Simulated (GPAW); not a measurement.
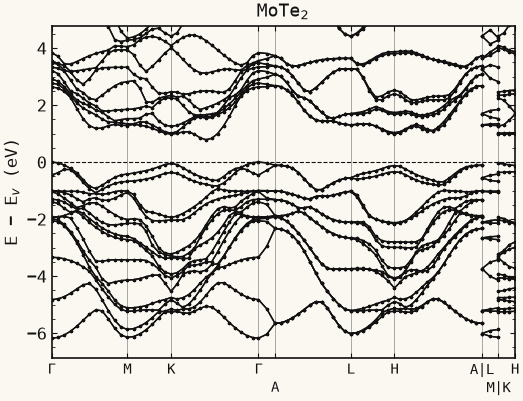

Band structure. Energies are counted from the top of the valence band.

> Which Bravais lattice do the labels of the path belong to?

A hexagonal (primitive) lattice: the path Γ–M–K–Γ–A–L–H–A|L–M|K–H runs through the special points of its Brillouin zone.

Calculation on MoTe2, space group P6_3/mmc, 6 atoms in the cell; a = 3.518 Å, c = 13.974 Å (hexagonal axes).

Level of theory: rSCAN, GPAW PAW data sets (gpaw-data 1.2.1), spin-orbit coupling, no magnetisation, 5×5×2 k mesh, 600 eV cutoff; code GPAW 26.7.0.

> Metal, semiconductor or insulator, and what is the gap?

A semiconductor. The gap along this path is 0.78 eV and indirect, from the valence-band top at Γ to the conduction-band bottom between K and Γ; the smallest direct gap is 1.03 eV, at K. At K the top valence band lies only 0.05 eV lower.

> How much do the top valence band and the lowest conduction band disperse along the path?

The top valence band spans 1.0 eV and the lowest conduction band 1.9 eV.

> What are the direct gaps at K, Γ and A?

The direct gaps are 1.03 eV at K, 2.63 eV at Γ and 2.79 eV at A.

The k mesh is coarse. Spin-orbit coupling was added after a scalar SCF, so levels and gaps hold it while energy, forces, pressure and moments don't. This program's spin-orbit splittings come out too wide for heavy elements. The PAW data sets were made with another functional. LDA, GGA and most meta-GGA functionals understate gaps.

Cost: the rSCAN band structure behind this (6 atoms in its input) needed 7.6 min on one thread of Intel Xeon Platinum 8488C (Sapphire Rapids). The host was shared with other jobs.
